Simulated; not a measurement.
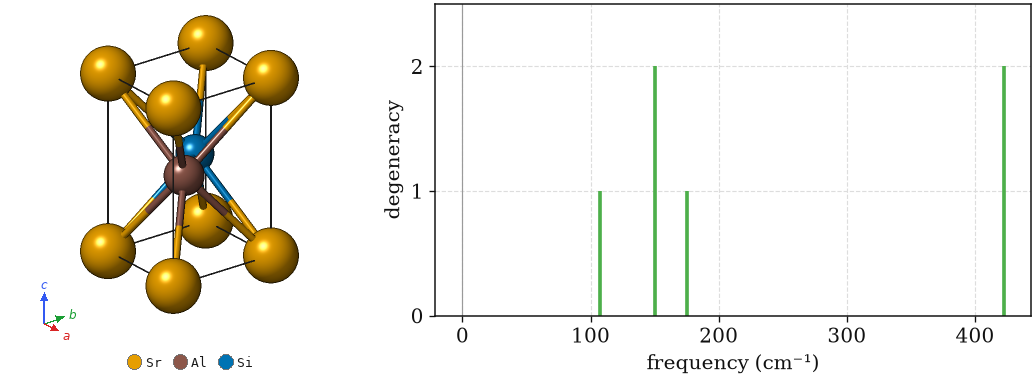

The plot gives the computed zone-centre optical phonon frequencies (the three acoustic modes are left out) for SrAlSi, space group P-6m2 (No. 187). The conventional cell is drawn beside the plot.

Cell as given: a = 4.269 Å, b = 4.269 Å, c = 4.749 Å, α = 90.00°, β = 90.00°, γ = 120.00°; 3 atoms.

Computed with an electronic-structure code: harmonic phonon frequencies at the zone centre with atoms at rest in the given cell, without the long-range term of polar modes, the three translations left out, imaginary frequencies are negative; plane waves with PAW datasets, Γ-centred k mesh. Level: PBE, no spin polarisation.

- wave cutoff: 420 eV
- k mesh: 12×12×10
- occupations: Fermi–Dirac
- smearing width: 0.15 eV
- pressure: 0 GPa
- phonon method: linear response

This calculation gives: highest mode 422.5 cm⁻¹ and lowest optical mode 107.7 cm⁻¹.

Now the level changes from PBE to LDA, and the cell is that level's own (23.40 against 24.98 Å³/atom). Predict the effect.

The highest mode rises from 422.5 to 438.8 cm⁻¹ (+3.9 %) and the lowest optical mode rises from 107.7 to 117.7 cm⁻¹ (+9.3 %).

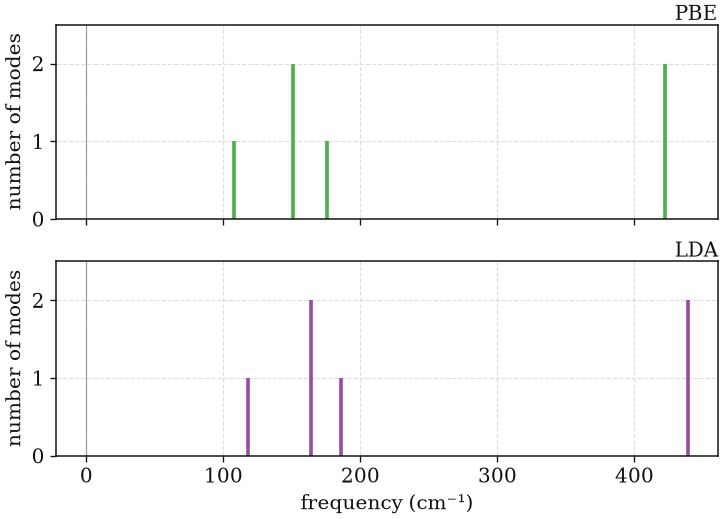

The two results together.

For both, limits of the calculation: metal sensitive to the k mesh.

Wall time of the runs: LDA phonon run, 69 s; PBE phonon run, 72 s. They ran on one thread (processor not recorded). This isn't a like-for-like benchmark. The program was a development build.
